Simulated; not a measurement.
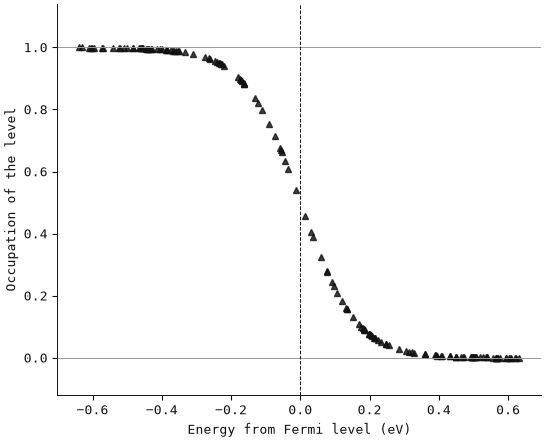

Occupations of the one-electron levels of the k mesh against their energy, from a run on LaGe2, space group I4_1/amd (No. 141), 6 atoms in the cell, with the program.

Which smearing scheme was used (Fermi-Dirac, Gaussian, Methfessel-Paxton or cold), and about what width?

Fermi-Dirac smearing with a width of 0.08 eV. The occupations stay between 0 and 1 and have long exponential tails; the slope at the Fermi level is 1/(4 × width).

Run time: the run behind this (6 atoms in its input) took 98 s (wall time) on 2 threads (processor not recorded). The program was a development build.
